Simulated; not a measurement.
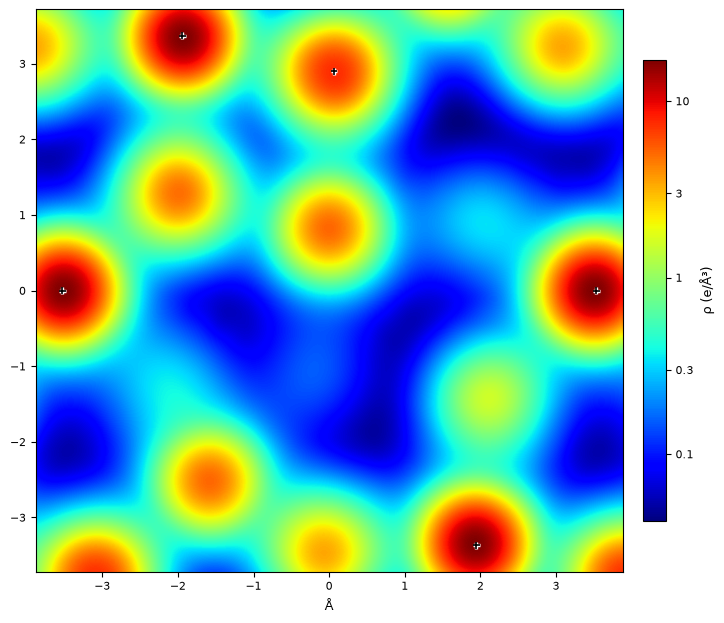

The valence charge density (pseudo) on a plane through atoms (crosses mark nuclei in the plane).

These are results of DFT r2SCAN, scalar-relativistic, plane waves, PAW, not measurements.

Candidates:
A. Ta, a = 4.68 Å, b = 4.68 Å, c = 4.68 Å, α = 60.00°, β = 60.00°, γ = 60.00°. Space group Im-3m; a cell that goes back to a database of computed crystals (as listed there, or changed since), not necessarily the ambient phase.
B. SnO2, a = 4.73 Å, b = 5.74 Å, c = 5.24 Å, α = 90.00°, β = 90.00°, γ = 90.00°. Space group Pbcn; a cell that goes back to a database of computed crystals (as listed there, or changed since), not necessarily the ambient phase.
C. Al2Ru, a = 4.71 Å, b = 7.98 Å, c = 8.78 Å, α = 90.00°, β = 90.00°, γ = 90.00°. Space group Fddd; a cell that goes back to a database of computed crystals (as listed there, or changed since), not necessarily the ambient phase; computed without spin polarisation.

**Which system is this?**

Candidate B: SnO2 on the (111) plane of the conventional cell, which holds Sn and O. Sn–O (2.06 Å): ρ is about 0.65 e/Å³ halfway.

Timing: 3 timed runs behind this (r2SCAN cell relaxation; inputs of 4 to 12 atoms) took 75 s to 2.9 min of wall time each, on 1 to 2 threads of Intel Xeon 6975P-C (Granite Rapids) or Intel Xeon Platinum 8259CL (Skylake/Cascade Lake). The hosts were shared, so the times are rough. The program was a development build.
